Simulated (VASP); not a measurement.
**Geometry relaxation, with input and output: Li3Sb (part 1 of 2)**

- system: Li3Sb (4 atoms in the cell)
- method: Kohn-Sham DFT of a periodic cell, PBE, VASP PAW PBE potentials, recommended, no spin polarisation (VASP 6.6.1)

The structure derives from an entry of the Crystallography Open Database.

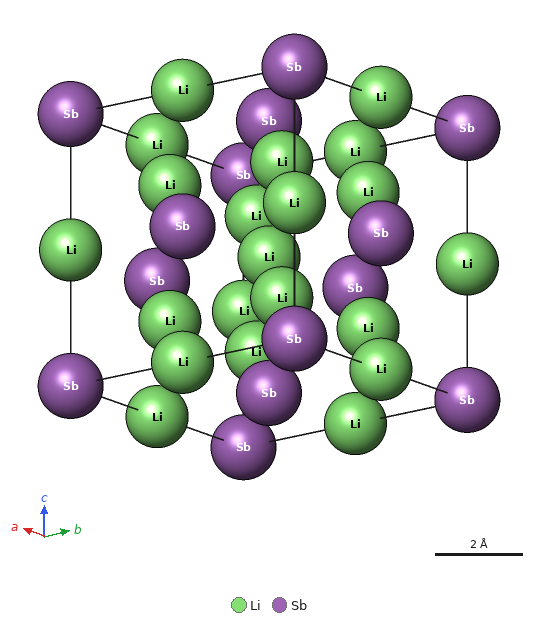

Fig. 1: The structure as given in the input (spheres-only view of the cell 4 times as large as that of the calculation, set on its symmetry axes, seen at an oblique angle). An atom can appear more than once, as a periodic image.

Summary:

```json
{"quantity": "outcome", "value": "converged"}
{"quantity": "space group (tolerance 0.01 Å)", "value": "Fm-3m (225)"}
{"quantity": "electrons treated", "value": "14"}
{"quantity": "free energy", "value": "−12.4160 eV"}
{"quantity": "gap on the k-point mesh", "value": "0.71 eV"}
{"quantity": "pressure", "value": "0.00 GPa"}
{"quantity": "final volume", "value": "70.16 Å³"}
{"quantity": "largest force (length of the vector) at the end", "value": "under 0.001 eV/Å"}
{"quantity": "final cell", "value": "a = 4.629 Å, b = 4.629 Å, c = 4.629 Å, α = 60.00°, β = 60.00°, γ = 60.00°"}
{"quantity": "hardware", "value": "1 thread of Intel Xeon (Granite Rapids), 176 GiB of memory available, shared host"}
{"quantity": "wall time", "value": "34 s"}
{"quantity": "peak memory", "value": "0.23 GiB"}
```

INCAR:
```
SYSTEM = Li3Sb
ALGO     = Normal         ! electronic algorithm
EDIFF    = 1E-6           ! SCF threshold, eV
EDIFFG   = -0.005         ! ionic threshold
ENCUT    = 600            ! plane-wave cutoff, eV
GGA      = PE             ! functional
IBRION   = 2              ! ionic algorithm
ISIF     = 3              ! what is computed and relaxed
ISMEAR   = -1             ! smearing method
LASPH    = .True.         ! aspherical terms in the spheres
LCHARG   = .False.        ! write CHGCAR
LREAL    = .False.        ! projectors in reciprocal space
LWAVE    = .False.        ! write WAVECAR
NELM     = 100            ! most SCF steps
NSW      = 80             ! ionic steps
PREC     = Accurate       ! precision mode
SIGMA    = 0.02           ! smearing width, eV
```

KPOINTS:
```
k-points
0
Gamma
  6 6 6
  0 0 0
```

POSCAR:
```
Li3Sb
1.0
    0.0000000000      3.2865000000      3.2865000000
    3.2865000000      0.0000000000      3.2865000000
    3.2865000000      3.2865000000      0.0000000000
Li Sb
3 1
Direct
    0.2500000000      0.2500000000      0.2500000000
    0.7500000000      0.7500000000      0.7500000000
    0.5000000000      0.5000000000      0.5000000000
    0.0000000000      0.0000000000      0.0000000000
```

Launched with:
```bash
cat potpaw_PBE.64/Li_sv/POTCAR potpaw_PBE.64/Sb/POTCAR > POTCAR
mpirun -np 1 vasp_std > vasp.out
```

OSZICAR:
```
N       E                     dE             d eps       ncg     rms          rms(c)
DAV:   1     0.445177128030E+02    0.44518E+02   -0.67551E+03   352   0.131E+03
DAV:   2    -0.214088399951E+01   -0.46659E+02   -0.44482E+02   404   0.241E+02
DAV:   3    -0.121266474198E+02   -0.99858E+01   -0.99265E+01   670   0.613E+01
DAV:   4    -0.124698404027E+02   -0.34319E+00   -0.34294E+00   483   0.190E+01
DAV:   5    -0.124893304438E+02   -0.19490E-01   -0.19485E-01   579   0.351E+00    0.311E+00
DAV:   6    -0.124356983661E+02    0.53632E-01   -0.41862E-02   483   0.146E+00    0.183E+00
DAV:   7    -0.124150154818E+02    0.20683E-01   -0.48232E-02   567   0.134E+00    0.247E-01
DAV:   8    -0.124150234843E+02   -0.80025E-05   -0.97147E-03   461   0.755E-01    0.896E-02
DAV:   9    -0.124150507053E+02   -0.27221E-04   -0.31941E-04   551   0.145E-01    0.729E-02
DAV:  10    -0.124150108021E+02    0.39903E-04   -0.55545E-05   608   0.594E-02    0.422E-02
DAV:  11    -0.124150242408E+02   -0.13439E-04   -0.56789E-06   459   0.263E-02    0.553E-03
DAV:  12    -0.124150287024E+02   -0.44616E-05   -0.14566E-06   396   0.111E-02    0.346E-03
DAV:  13    -0.124150268777E+02    0.18247E-05   -0.43025E-07   257   0.762E-03    0.536E-04
DAV:  14    -0.124150269958E+02   -0.11807E-06   -0.14633E-07   245   0.415E-03
   1 F= -.12415027E+02 E0= -.12415027E+02  d E =-.124150E+02
       N       E                     dE             d eps       ncg     rms          rms(c)
DAV:   1    -0.124164391089E+02   -0.14122E-02   -0.14457E-02   382   0.100E+00    0.184E-01
DAV:   2    -0.124160119688E+02    0.42714E-03   -0.24808E-03   465   0.469E-01    0.135E-01
DAV:   3    -0.124157826775E+02    0.22929E-03   -0.60727E-04   387   0.139E-01    0.307E-02
DAV:   4    -0.124157777150E+02    0.49625E-05   -0.51674E-05   510   0.547E-02    0.175E-02
DAV:   5    -0.124157789002E+02   -0.11852E-05   -0.26427E-06   540   0.142E-02    0.387E-03
DAV:   6    -0.124157786614E+02    0.23876E-06   -0.13023E-06   323   0.822E-03
   2 F= -.12415779E+02 E0= -.12415779E+02  d E =-.751666E-03
       N       E                     dE             d eps       ncg     rms          rms(c)
DAV:   1    -0.124166261290E+02   -0.84723E-03   -0.13386E-02   376   0.968E-01    0.176E-01
DAV:   2    -0.124162354032E+02    0.39073E-03   -0.22963E-03   465   0.452E-01    0.129E-01
DAV:   3    -0.124160237994E+02    0.21160E-03   -0.55972E-04   384   0.134E-01    0.295E-02
DAV:   4    -0.124160192813E+02    0.45181E-05   -0.47035E-05   510   0.523E-02    0.169E-02
DAV:   5    -0.124160203580E+02   -0.10767E-05   -0.24013E-06   537   0.136E-02    0.368E-03
DAV:   6    -0.124160201336E+02    0.22439E-06   -0.10815E-06   304   0.786E-03
   3 F= -.12416020E+02 E0= -.12416020E+02  d E =-.993138E-03
```

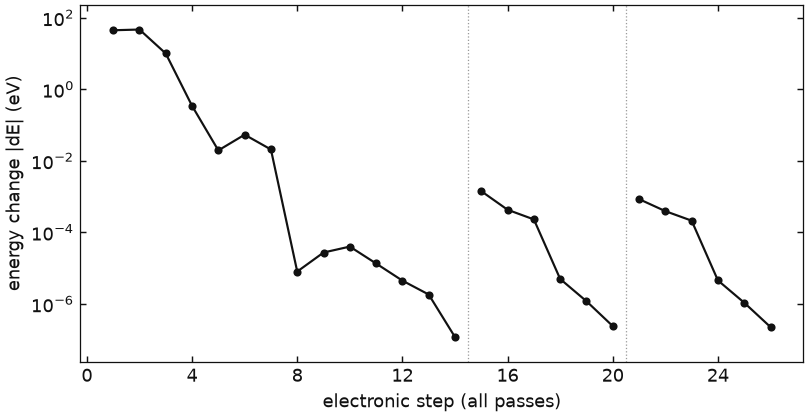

Fig. 2: Convergence of the self-consistent field: energy change |dE| against the electronic step. Each stretch between dotted lines is the SCF of one geometry step of a relaxation. The 3 ionic steps take 6 to 14 electronic steps each. The density is held fixed in the first few steps, and dE rises again when its update begins.

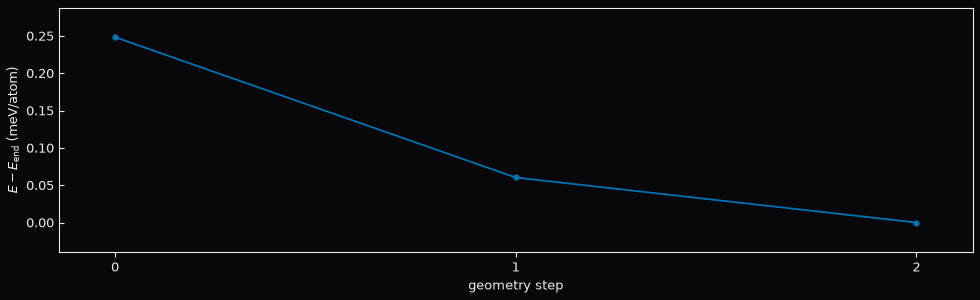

Fig. 3: Progress of the relaxation, step by step (steps are counted from 0). No atom moves by more than 0.005 Å relative to the cell. The volume changes by −1.2 %, with a = b = c 6.573 → 6.547 Å (−0.4 %). Among the contacts that change: Li3–Sb4 3.287 → 3.274 Å, Li1–Sb4 2.846 → 2.835 Å, Li1–Li3 2.846 → 2.835 Å. The space group stays Fm-3m (No. 225). Over 2 geometry steps the energy falls by 0.2 meV per atom. All forces vanish by symmetry, so only the cell relaxes. (Atoms are counted from 1 in the order of the input.)

Parts of OUTCAR:
```
SYSTEM = Li3Sb
   EDIFF = 1E-6
   EDIFFG = -0.005
   ENCUT = 600
   GGA = PE
   IBRION = 2
   ISIF = 3
   ISMEAR = -1
   LASPH = .True.
   LREAL = .False.
   NELM = 100
   NSW = 80
   PREC = Accurate

 ion  position               nearest neighbor table
   1  0.250  0.250  0.250-   4 2.85   4 2.85   4 2.85   4 2.85
   2  0.750  0.750  0.750-   4 2.85   4 2.85   4 2.85   4 2.85
   3  0.500  0.500  0.500-
   4  0.000  0.000  0.000-   2 2.85   2 2.85   2 2.85   1 2.85   2 2.85   1 2.85   1 2.85   1 2.85

  LATTYP: Found a face centered cubic cell.
 ALAT       =     6.5730000000

  Lattice vectors:

 A1 = (   0.0000000000,   3.2865000000,   3.2865000000)
 A2 = (   3.2865000000,   0.0000000000,   3.2865000000)
 A3 = (   3.2865000000,   3.2865000000,   0.0000000000)

Analysis of symmetry for initial positions (statically):
=====================================================================
 Subroutine PRICEL returns:
 Original cell was already a primitive cell.

 Routine SETGRP: Setting up the symmetry group for a
 face centered cubic supercell.

 Subroutine GETGRP returns: Found 48 space group operations
 (whereof 48 operations were pure point group operations)
 out of a pool of 48 trial point group operations.

The static configuration has the point symmetry O_h .

Analysis of symmetry for dynamics (positions and initial velocities):
=====================================================================
 Subroutine PRICEL returns:
 Original cell was already a primitive cell.

 Routine SETGRP: Setting up the symmetry group for a
 face centered cubic supercell.

 Subroutine GETGRP returns: Found 48 space group operations
 (whereof 48 operations were pure point group operations)
 out of a pool of 48 trial point group operations.

The dynamic configuration has the point symmetry O_h .

 Subroutine INISYM returns: Found 48 space group operations
 (whereof 48 operations are pure point group operations),
 and found     1 'primitive' translations

----------------------------------------------------------------------------------------

                                     Primitive cell

  volume of cell :      70.9955

  direct lattice vectors                    reciprocal lattice vectors
     0.000000000  3.286500000  3.286500000    -0.152137532  0.152137532  0.152137532
     3.286500000  0.000000000  3.286500000     0.152137532 -0.152137532  0.152137532
     3.286500000  3.286500000  0.000000000     0.152137532  0.152137532 -0.152137532

  length of vectors
     4.647812873  4.647812873  4.647812873     0.263509936  0.263509936  0.263509936

  position of ions in fractional coordinates (direct lattice)
     0.250000000  0.250000000  0.250000000
     0.750000000  0.750000000  0.750000000
     0.500000000  0.500000000  0.500000000
     0.000000000  0.000000000  0.000000000

  ion indices of the primitive-cell ions
   primitive index   ion index
                 1           1
                 2           2
                 3           3
                 4           4

----------------------------------------------------------------------------------------

 KPOINTS: k-points

Automatic generation of k-mesh.
 Grid dimensions read from file:
 generate k-points for:    6    6    6

 Generating k-lattice:

  Cartesian coordinates                     Fractional coordinates (reciprocal lattice)
    -0.025356255  0.025356255  0.025356255     0.166666667  0.000000000  0.000000000
     0.025356255 -0.025356255  0.025356255     0.000000000  0.166666667  0.000000000
     0.025356255  0.025356255 -0.025356255     0.000000000  0.000000000  0.166666667

  Length of vectors
     0.043918323  0.043918323  0.043918323

  Shift w.r.t. Gamma in fractional coordinates (k-lattice)
     0.000000000  0.000000000  0.000000000

 Subroutine IBZKPT returns following result:
 ===========================================

 Found     16 irreducible k-points:

 Following reciprocal coordinates:
            Coordinates               Weight
  0.000000  0.000000  0.000000      1.000000
  0.166667  0.000000  0.000000      8.000000
  0.333333  0.000000  0.000000      8.000000
  0.500000  0.000000  0.000000      4.000000
  0.166667  0.166667  0.000000      6.000000
  0.333333  0.166667  0.000000     24.000000
  0.500000  0.166667  0.000000     24.000000
 -0.333333  0.166667  0.000000     24.000000
 -0.166667  0.166667  0.000000     12.000000
  0.333333  0.333333  0.000000      6.000000
  0.500000  0.333333  0.000000     24.000000
 -0.333333  0.333333  0.000000     12.000000
  0.500000  0.500000  0.000000      3.000000
  0.500000  0.333333  0.166667     24.000000
 -0.333333  0.333333  0.166667     24.000000
 -0.333333  0.500000  0.166667     12.000000
   k-points           NKPTS =     16   k-points in BZ     NKDIM =     16   number of bands    NBANDS=     11
   number of dos      NEDOS =    301   number of ions     NIONS =      4
   total plane-waves  NPLWV =  64000
   dimension x,y,z NGX =    40 NGY =   40 NGZ =   40
   dimension x,y,z NGXF=    80 NGYF=   80 NGZF=   80
   ions per type =               3   1
   NGX,Y,Z   is equivalent  to a cutoff of  14.31, 14.31, 14.31 a.u.
   NGXF,Y,Z  is equivalent  to a cutoff of  28.61, 28.61, 28.61 a.u.
 SYSTEM =  Li3Sb
   PREC   = accura    normal or accurate (medium, high low for compatibility)
   ISTART =      0    job   : 0-new  1-cont  2-samecut
   ICHARG =      2    charge: 1-file 2-atom 10-const
   ISPIN  =      1    spin polarized calculation?
   LNONCOLLINEAR =      F non collinear calculations
   LSORBIT =      F    spin-orbit coupling
   LASPH  =      T    aspherical Exc in radial PAW
   ENCUT  =  600.0 eV  44.10 Ry    6.64 a.u.   9.28  9.28  9.28*2*pi/ulx,y,z
   NELM   =    100;   NELMIN=  2; NELMDL= -5     # of ELM steps
   EDIFF  = 0.1E-05   stopping-criterion for ELM
   LREAL  =      F    real-space projection
   EDIFFG = -.5E-02   stopping-criterion for IOM
   NSW    =     80    number of steps for IOM
   IBRION =      2    ionic relax: 0-MD 1-quasi-New 2-CG
   NFREE  =      1    steps in history (QN), initial steepest desc. (CG)
   ISIF   =      3    stress and relaxation
   ISYM   =      2    0-nonsym 1-usesym 2-fastsym
   POTIM  = 0.5000    time-step for ionic-motion
   TEBEG  =    0.0;   TEEND  =   0.0 temperature during run
   PSTRESS=    0.0 pullay stress
   NELECT =      14.0000    total number of electrons
   NUPDOWN=      -1.0000    fix difference up-down
   EMIN   =  10.00;   EMAX   =-10.00  energy-range for DOS
   EFERMI =   0.00;   METHOD = LEGACY
   ISMEAR =    -1;   SIGMA  =   0.02  broadening in eV -4-tet -1-fermi 0-gaus
   EFERMI_NEDOS =   21; number of points for ismear=-14 and -15
   IALGO  =     38    algorithm
   IMIX   =      4    mixing-type and parameters
     AMIX     =   0.40;   BMIX     =  1.00
     AMIX_MAG =   1.60;   BMIX_MAG =  1.00
  volume/ion in A,a.u.               =      17.75       119.78
  Fermi-wavevector in a.u.,A,eV,Ry     =   0.952885  1.800692 12.353954  0.907990
  Thomas-Fermi vector in A             =   2.081489
   LORBIT       =      0    0 simple, 1 ext, 2 COOP (PROOUT), +10 PAW based schemes
   GGA     = PE    functional components
   LHFCALC =     F    Hartree Fock is set to
```
